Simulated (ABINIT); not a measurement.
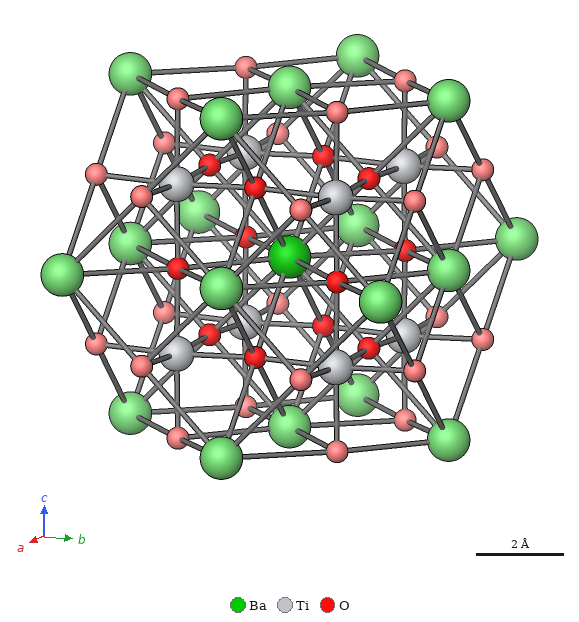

*The structure as given in the input (ball-and-stick view of the cell of the calculation, seen slightly off an axis; neighbours outside the cell are drawn fainter).*

## BaTiO₃: single-point calculation

BaTiO₃ (5 atoms in the cell), computed with Kohn-Sham DFT of a periodic cell, PBE, JTH PAW PBE v2.0, no spin polarisation (ABINIT 10.8.3).

The structure derives from an entry of the Crystallography Open Database.

What the program printed:
```
.Version 10.8.3 of ABINIT
 Symmetries : space group P1 (#  1); Bravais aP (primitive triclinic)
================================================================================
 Values of the parameters that define the memory need of the present run
     intxc =       0    ionmov =       0      iscf =      17    lmnmax =      18
     lnmax =       6     mgfft =      36  mpssoang =       3    mqgrid =    3001
     natom =       5  nloc_mem =       2    nspden =       1   nspinor =       1
    nsppol =       1      nsym =       1    n1xccc =       1    ntypat =       3
    occopt =       3   xclevel =       2
       mpw =        2302          nfft =       46656          nkpt =         172
 PAW method is used; the additional fine FFT grid is defined by:
   mgfftf=        48    nfftf =    110592
================================================================================
================================================================================

--------------------------------------------------------------------------------
------------- Echo of variables that govern the present computation ------------
--------------------------------------------------------------------------------
 -outvars: echo values of preprocessed input variables --------
            acell      1.0000000000E+00  1.0000000000E+00  1.0000000000E+00 Bohr
              amu      1.37327000E+02  4.78800000E+01  1.59994000E+01
          chkprim           0
      chksymtnons           0
             ecut      2.30000000E+01 Hartree
           enunit           1
                       outvar_i_n : Printing only first  50 k-points.
              ixc          11
                       outvar_i_n : Printing only first  50 k-points.
         kptrlatt        7    0    0      0    7    0      0    0    7
          kptrlen      5.29917000E+01
            natom           5
            nband          24
            ngfft          36      36      36
          ngfftdg          48      48      48
             nkpt         172
            nstep         100
             nsym           1
           ntypat           3
                       prtocc : prtvol=0, do not print more k-points.
           occopt           3
        pawecutdg      4.50000000E+01 Hartree
         pawxcdev           0
           prtden           0
        prtebands           0
           prteig           0
            prtwf           0
            rprim      7.5702428553E+00  0.0000000000E+00  0.0000000000E+00
                       0.0000000000E+00  7.5702428553E+00  0.0000000000E+00
                       0.0000000000E+00  0.0000000000E+00  7.5702428553E+00
          spgroup           1
           tolsym      1.00000000E-06
           tolvrs      1.00000000E-09
           tsmear      1.83746611E-03 Hartree
            typat      1  2  3  3  3
           useylm           1
                       outvars : Printing only first  50 k-points.
           xangst      2.0013254907E+00  1.9758353127E+00  2.0281496666E+00
                       2.8041999981E-04 -8.1882639945E-03 -4.3801603971E-02
                       1.3544285991E-02  3.0589815979E-02  1.9756470307E+00
                       1.0295419993E-03  1.9788438187E+00  2.7196733982E-02
                       2.0135037306E+00 -2.6187221982E-02  3.4235275977E-02
            xcart      3.7819570661E+00  3.7337876108E+00  3.8326474123E+00
                       5.2991699987E-04 -1.5473576396E-02 -8.2773035380E-02
                       2.5594991094E-02  5.7806374443E-02  3.7334318094E+00
                       1.9455524138E-03  3.7394728632E+00  5.1394378745E-02
                       3.8049706044E+00 -4.9486677545E-02  6.4695295441E-02
             xred      4.9958200000E-01  4.9321900000E-01  5.0627800000E-01
                       7.0000000000E-05 -2.0440000000E-03 -1.0934000000E-02
                       3.3810000000E-03  7.6360000000E-03  4.9317200000E-01
                       2.5700000000E-04  4.9397000000E-01  6.7890000000E-03
                       5.0262200000E-01 -6.5370000000E-03  8.5460000000E-03
            znucl       56.00000   22.00000    8.00000

================================================================================

 chkinp: Checking input parameters for consistency.

================================================================================
== DATASET  1 ==================================================================

--- !DatasetInfo
iteration_state: {dtset: 1, }
dimensions: {natom: 5, nkpt: 172, mband: 24, nsppol: 1, nspinor: 1, nspden: 1, mpw: 2302, }
cutoff_energies: {ecut:  23.0, pawecutdg:  45.0, }
electrons: {nelect:   4.00000000E+01, charge:   0.00000000E+00, occopt:   3.00000000E+00, tsmear:   1.83746611E-03, }
meta: {optdriver: 0, ionmov: 0, optcell: 0, iscf: 17, paral_kgb: 0, }
...

 Exchange-correlation functional for the present dataset will be:
  GGA: Perdew-Burke-Ernzerhof functional - ixc=11
  J.P.Perdew, K.Burke, M.Ernzerhof, PRL 77, 3865 (1996)

 Real(R)+Recip(G) space primitive vectors, cartesian coordinates (Bohr,Bohr^-1):
 R(1)=  7.5702429  0.0000000  0.0000000  G(1)=  0.1320962  0.0000000  0.0000000
 R(2)=  0.0000000  7.5702429  0.0000000  G(2)=  0.0000000  0.1320962  0.0000000
 R(3)=  0.0000000  0.0000000  7.5702429  G(3)=  0.0000000  0.0000000  0.1320962
 Unit cell volume ucvol=  4.3383984E+02 bohr^3
 Angles (23,13,12)=  9.00000000E+01  9.00000000E+01  9.00000000E+01 degrees

 Coarse grid specifications (used for wave-functions):

 getcut: wavevector=  0.0000  0.0000  0.0000  ngfft=  36  36  36
         ecut(hartree)=     23.000   => boxcut(ratio)=   2.20274

 getcut : COMMENT -
  Note that boxcut > 2.2 ; recall that boxcut=Gcut(box)/Gcut(sphere) = 2
  is sufficient for exact treatment of convolution.
  Such a large boxcut is a waste : you could raise ecut
  e.g. ecut=   27.899418 Hartrees makes boxcut=2

 Fine grid specifications (used for densities):

 getcut: wavevector=  0.0000  0.0000  0.0000  ngfft=  48  48  48
         ecut(hartree)=     45.000   => boxcut(ratio)=   2.09971

--- Pseudopotential description ------------------------------------------------
- pspini: atom type   1  psp file is ./Ba.GGA_PBE-JTH.xml
 Pseudopotential format is: paw10
 basis_size (lnmax)=  6 (lmn_size= 18), orbitals=   0   0   1   1   2   2
 Spheres core radius: rc_sph= 2.31518568
 Shapefunction is SIN type: shapef(r)=[sin(pi*r/rshp)/(pi*r/rshp)]**2
 Radius for shape functions =  1.90897922
 Compensation charge density is not taken into account in XC energy/potential

- pspini: atom type   2  psp file is ./Ti.GGA_PBE-JTH.xml
 Pseudopotential format is: paw10
 basis_size (lnmax)=  6 (lmn_size= 18), orbitals=   0   0   1   1   2   2
 Spheres core radius: rc_sph= 2.30802695
 Shapefunction is BESSEL type: shapef(r,l)=aa(1,l)*jl(q(1,l)*r)+aa(2,l)*jl(q(2,l)*r)
 Radius for shape functions =  2.01037111
 Compensation charge density is not taken into account in XC energy/potential

- pspini: atom type   3  psp file is ./O.GGA_PBE-JTH.xml
 Pseudopotential format is: paw10
 basis_size (lnmax)=  4 (lmn_size=  8), orbitals=   0   0   1   1
 Spheres core radius: rc_sph= 1.41465230
 Shapefunction is SIN type: shapef(r)=[sin(pi*r/rshp)/(pi*r/rshp)]**2
 Radius for shape functions =  1.20231231
 Compensation charge density is not taken into account in XC energy/potential

   4.03830477E+03                                ecore*ucvol(ha*bohr**3)
--------------------------------------------------------------------------------

================================================================================

--- !BeginCycle
iteration_state: {dtset: 1, }
solver: {iscf: 17, nstep: 100, nline: 4, wfoptalg: 10, }
tolerances: {tolvrs: 1.00E-09, }
...

     iter   Etot(hartree)      deltaE(h)  residm     nres2
 ETOT  1  -129.40985627053    -1.294E+02 4.265E+00 1.341E+01
 ETOT  2  -133.43949068263    -4.030E+00 2.079E-01 6.629E+01
 ETOT  3  -133.39814585267     4.134E-02 9.282E-02 5.137E+01
 ETOT  4  -133.26596299517     1.322E-01 2.115E-01 6.376E+00
 ETOT  5  -133.25892534333     7.038E-03 6.592E-02 8.497E-01
 ETOT  6  -133.25777689053     1.148E-03 2.075E-02 1.124E-01
 ETOT  7  -133.25785192039    -7.503E-05 5.712E-03 9.489E-02
 ETOT  8  -133.25766045905     1.915E-04 4.245E-03 1.717E-03
 ETOT  9  -133.25768065026    -2.019E-05 6.658E-04 1.522E-03
 ETOT 10  -133.25767839310     2.257E-06 4.487E-04 2.189E-04
 ETOT 11  -133.25767819370     1.994E-07 1.351E-04 3.026E-05
 ETOT 12  -133.25767821566    -2.196E-08 1.295E-04 4.212E-06
 ETOT 13  -133.25767821755    -1.896E-09 7.553E-05 5.298E-07
 ETOT 14  -133.25767821740     1.567E-10 1.007E-04 6.290E-08
 ETOT 15  -133.25767821740     5.400E-13 7.568E-05 1.405E-08
 ETOT 16  -133.25767821739     4.320E-12 1.320E-04 1.653E-09
 ETOT 17  -133.25767821739     6.253E-13 7.463E-05 1.961E-10

 At SCF step   17       nres2   =  1.96E-10 < tolvrs=  1.00E-09 =>converged.

 Cartesian components of stress tensor (hartree/bohr^3)
  sigma(1 1)= -9.81250305E-05  sigma(3 2)=  1.21390246E-06
  sigma(2 2)= -9.92836925E-05  sigma(3 1)= -8.45580333E-07
  sigma(3 3)= -9.18306581E-05  sigma(2 1)= -7.83780099E-07

--- !ResultsGS
iteration_state: {dtset: 1, }
comment   : Summary of ground state results
lattice_vectors:
- [  7.5702429,   0.0000000,   0.0000000, ]
- [  0.0000000,   7.5702429,   0.0000000, ]
- [  0.0000000,   0.0000000,   7.5702429, ]
lattice_lengths: [   7.57024,    7.57024,    7.57024, ]
lattice_angles: [ 90.000,  90.000,  90.000, ] # degrees, (23, 13, 12)
lattice_volume:   4.3383984E+02
convergence: {deltae:  6.253E-13, res2:  1.961E-10, residm:  7.463E-05, diffor: null, }
etotal    :  -1.33257678E+02
entropy   :   0.00000000E+00
fermie    :   1.85078359E-01
cartesian_stress_tensor: # hartree/bohr^3
- [ -9.81250305E-05,  -7.83780099E-07,  -8.45580333E-07, ]
- [ -7.83780099E-07,  -9.92836925E-05,   1.21390246E-06, ]
- [ -8.45580333E-07,   1.21390246E-06,  -9.18306581E-05, ]
pressure_GPa:   2.8366E+00
xred      :
- [  4.9958E-01,   4.9322E-01,   5.0628E-01, Ba]
- [  7.0000E-05,  -2.0440E-03,  -1.0934E-02, Ti]
- [  3.3810E-03,   7.6360E-03,   4.9317E-01,  O]
- [  2.5700E-04,   4.9397E-01,   6.7890E-03,  O]
- [  5.0262E-01,  -6.5370E-03,   8.5460E-03,  O]
cartesian_forces: # hartree/bohr
- [  7.13366251E-04,   2.33554701E-03,  -5.56242743E-03, ]
- [ -1.05860988E-03,   7.39325823E-04,   4.71186514E-03, ]
- [ -5.44225954E-04,  -5.59971024E-03,   1.31433147E-02, ]
- [  6.20945830E-04,   2.86458601E-03,  -5.79487381E-03, ]
- [  2.68523751E-04,  -3.39748602E-04,  -6.49787862E-03, ]
force_length_stats: {min:   4.88558396E-03, max:   1.42968409E-02, mean:   7.65272055E-03, }
...

 Integrated electronic density in atomic spheres:
 ------------------------------------------------
 Atom  Sphere_radius  Integrated_density
    1        2.31519          6.54915427
    2        2.30803         10.24579213
    3        1.41465          4.56010692
    4        1.41465          4.55273087
    5        1.41465          4.55871576

================================================================================

 ----iterations are completed or convergence reached----

 Mean square residual over all n,k,spin=   49.732E-09; max=  74.629E-06
 reduced coordinates (array xred) for    5 atoms
       0.499582000000      0.493219000000      0.506278000000
       0.000070000000     -0.002044000000     -0.010934000000
       0.003381000000      0.007636000000      0.493172000000
       0.000257000000      0.493970000000      0.006789000000
       0.502622000000     -0.006537000000      0.008546000000
 rms dE/dt=  3.6556E-02; max dE/dt=  4.8995E-02; dE/dt below (all hartree)
    1      -0.005599838560     -0.017386424881      0.041913379616
    2       0.007814451063     -0.005302642846     -0.035865510341
    3       0.003920439843      0.042685399589     -0.099693631269
    4      -0.004900193528     -0.021391378560      0.043673055156
    5      -0.002232272801      0.002866212613      0.048994972308

 cartesian coordinates (angstrom) at end:
    1      2.00132549065528     1.97583531267240     2.02814966663725
    2      0.00028041999981    -0.00818826399450    -0.04380160397057
    3      0.01354428599090     0.03058981597945     1.97564703067253
    4      0.00102954199931     1.97884381867038     0.02719673398173
    5      2.01350373064709    -0.02618722198240     0.03423527597700

 cartesian forces (hartree/bohr) at end:
    1      0.00071336625083     0.00233554700972    -0.00556242743156
    2     -0.00105860987729     0.00073932582297     0.00471186514309
    3     -0.00054422595390    -0.00559971023597     0.01314331472117
    4      0.00062094582982     0.00286458600575    -0.00579487381059
    5      0.00026852375054    -0.00033974860247    -0.00649787862212
 frms,max,avg= 4.8287666E-03 1.3143315E-02   2.635E-05 -3.887E-05  2.583E-05 h/b

 cartesian forces (eV/Angstrom) at end:
    1      0.03668276751055     0.12009865600950    -0.28603151891204
    2     -0.05443590857783     0.03801766238157     0.24229384749179
    3     -0.02798522374300    -0.28794867779722     0.67585641691302
    4      0.03193031838166     0.14730293497933    -0.29798439230678
    5      0.01380804642862    -0.01747057557319    -0.33413435318599
 frms,max,avg= 2.4830516E-01 6.7585642E-01   1.355E-03 -1.999E-03  1.328E-03 e/A
 length scales=  1.000000000000  1.000000000000  1.000000000000 bohr
              =  0.529177210544  0.529177210544  0.529177210544 angstroms
 Fermi (or HOMO) energy (eV) =   5.03624   Average Vxc (eV)= -11.31714
 Eigenvalues (   eV  ) for nkpt= 172  k points:
 kpt#   1, nband= 24, wtk=  0.00292, kpt=  0.0000  0.0000  0.0000 (reduced coord)
 -52.45648  -28.67355  -28.67303  -28.67276  -20.66560  -12.74779  -12.07040  -12.06554
  -5.83956   -5.83787   -5.83505    1.82979    1.83704    1.85314    3.03833    3.04159
   3.04495    3.96959    3.97515    3.99047    5.90127    5.94417    5.95560    8.06415
 prteigrs : prtvol=0 or 1, do not print more k-points.

--- !EnergyTerms
iteration_state     : {dtset: 1, }
comment             : Components of total free energy in Hartree
kinetic             :  3.96823113648454E+01
hartree             :  2.93346680510453E+01
xc                  : -2.18682890787478E+01
Ewald energy        : -1.03585062629538E+02
psp_core            :  9.30828465921251E+00
local_psp           : -9.00071772068174E+01
PAW spherical_terms :  3.87758785793005E+00
internal            : -1.33257676982070E+02
'-kT*entropy'       : -6.14044231852015E-11
total_energy        : -1.33257676982131E+02
total_energy_eV     : -3.62612611860295E+03
...

--- !EnergyTermsDC
iteration_state     : {dtset: 1, }
comment             : '"Double-counting" decomposition of free energy'
band_energy         : -1.42998593937472E+01
Ewald energy        : -1.03585062629538E+02
psp_core            :  9.30828465921251E+00
xc_dc               : -2.76234567491578E+01
PAW spherical_terms :  2.94241589590005E+00
internal            : -1.33257678217331E+02
'-kT*entropy'       : -6.14044231852015E-11
total_energy_dc     : -1.33257678217392E+02
total_energy_dc_eV  : -3.62612615221610E+03
...

--- !EnergyTermsWithPAWCore
iteration_state     : {dtset: 1, }
comment             : 'Components of total free energy, including PAW core contributions'
Total energy        : -9.21555878324745E+03
Total energy DC     : -9.21555878448271E+03
Total energy (eV)   : -2.50768129523489E+05
Total energy DC (eV): -2.50768129557102E+05
...

 Cartesian components of stress tensor (hartree/bohr^3)
  sigma(1 1)= -9.81250305E-05  sigma(3 2)=  1.21390246E-06
  sigma(2 2)= -9.92836925E-05  sigma(3 1)= -8.45580333E-07
  sigma(3 3)= -9.18306581E-05  sigma(2 1)= -7.83780099E-07

-Cartesian components of stress tensor (GPa)         [Pressure=  2.8366E+00 GPa]
- sigma(1 1)= -2.88693807E+00  sigma(3 2)=  3.57142434E-02
- sigma(2 2)= -2.92102708E+00  sigma(3 1)= -2.48778323E-02
- sigma(3 3)= -2.70175124E+00  sigma(2 1)= -2.30596066E-02

== END DATASET(S) ==============================================================
================================================================================

 -outvars: echo values of variables after computation  --------
            acell      1.0000000000E+00  1.0000000000E+00  1.0000000000E+00 Bohr
           etotal     -1.3325767822E+02
            fcart      7.1336625083E-04  2.3355470097E-03 -5.5624274316E-03
                      -1.0586098773E-03  7.3932582297E-04  4.7118651431E-03
                      -5.4422595390E-04 -5.5997102360E-03  1.3143314721E-02
                       6.2094582982E-04  2.8645860058E-03 -5.7948738106E-03
                       2.6852375054E-04 -3.3974860247E-04 -6.4978786221E-03
            rprim      7.5702428553E+00  0.0000000000E+00  0.0000000000E+00
                       0.0000000000E+00  7.5702428553E+00  0.0000000000E+00
                       0.0000000000E+00  0.0000000000E+00  7.5702428553E+00
           strten     -9.8125030550E-05 -9.9283692515E-05 -9.1830658121E-05
                       1.2139024604E-06 -8.4558033337E-07 -7.8378009921E-07
           xangst      2.0013254907E+00  1.9758353127E+00  2.0281496666E+00
                       2.8041999981E-04 -8.1882639945E-03 -4.3801603971E-02
                       1.3544285991E-02  3.0589815979E-02  1.9756470307E+00
                       1.0295419993E-03  1.9788438187E+00  2.7196733982E-02
                       2.0135037306E+00 -2.6187221982E-02  3.4235275977E-02
             xred      4.9958200000E-01  4.9321900000E-01  5.0627800000E-01
                       7.0000000000E-05 -2.0440000000E-03 -1.0934000000E-02
                       3.3810000000E-03  7.6360000000E-03  4.9317200000E-01
                       2.5700000000E-04  4.9397000000E-01  6.7890000000E-03
                       5.0262200000E-01 -6.5370000000E-03  8.5460000000E-03
 Calculation completed.
```

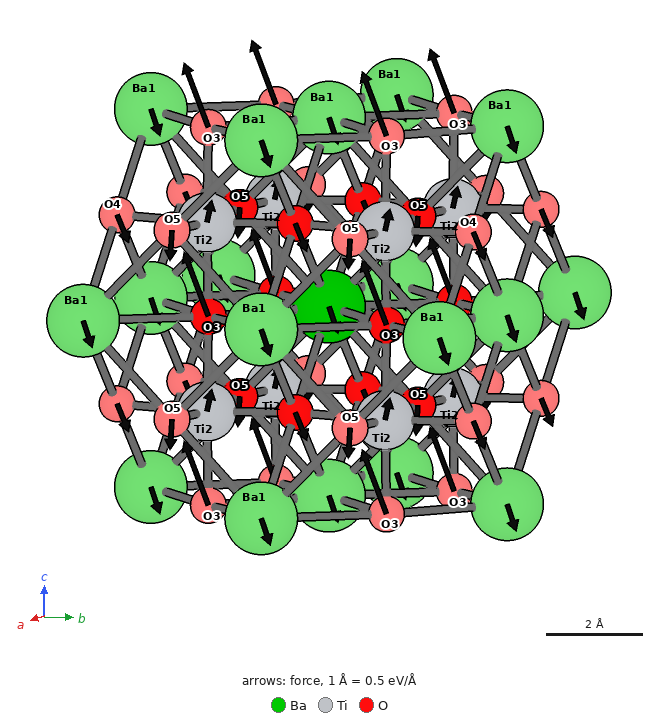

*Forces on the atoms as black arrows (ball-and-stick view of the cell of the calculation, seen slightly off an axis; neighbours outside the cell are drawn fainter; atoms are numbered from 1 in the order of the input).*

The largest act on O3 (0.74 eV/Å); O4, O5 (0.33 eV/Å); Ba1 (0.31 eV/Å); Ti2 (0.25 eV/Å). The geometry is not a stationary point of this energy.

This output came from the following input.

The input:
```
pp_dirpath "./"
pseudos "Ba.GGA_PBE-JTH.xml, Ti.GGA_PBE-JTH.xml, O.GGA_PBE-JTH.xml"

acell 3*1.0
rprim
     7.5702428553     0.0000000000     0.0000000000
     0.0000000000     7.5702428553     0.0000000000
     0.0000000000     0.0000000000     7.5702428553
ntypat 3
znucl 56 22 8
natom 5
typat 1 2 3 3 3
xred
     0.4995820000     0.4932190000     0.5062780000
     0.0000700000    -0.0020440000    -0.0109340000
     0.0033810000     0.0076360000     0.4931720000
     0.0002570000     0.4939700000     0.0067890000
     0.5026220000    -0.0065370000     0.0085460000
chkprim 0
chksymtnons 0
tolsym 1.0e-6

ecut 625.861884 eV
pawecutdg 45.0
pawxcdev 0

kptopt 1
ngkpt 7 7 7
nshiftk 1
shiftk 0.0 0.0 0.0

ixc 11

nband 24
occopt 3
tsmear 0.05 eV

nstep 100
tolvrs 1.0e-9

iomode 3
prtwf 0
prtden 0
prteig 0
prtebands 0
enunit 1
```

Command:
```bash
abinit run.abi > log 2>&1
```

Key numbers:

```csv
quantity,value
outcome,converged
space group (tolerance 0.01 Å),P1 (1)
electrons treated,40
free energy,−3626.1262 eV
Fermi energy,5.036 eV
gap on the k-point mesh,1.82 eV
pressure,2.84 GPa
largest force (length of the vector),0.735 eV/Å
hardware,"1 thread of Intel Xeon (Granite Rapids), 128 GiB of memory available, shared host"
wall time,5.9 min
peak memory,0.37 GiB
```

Remarks:

Points of doubt noted for this run: jth ba apart from other sets.
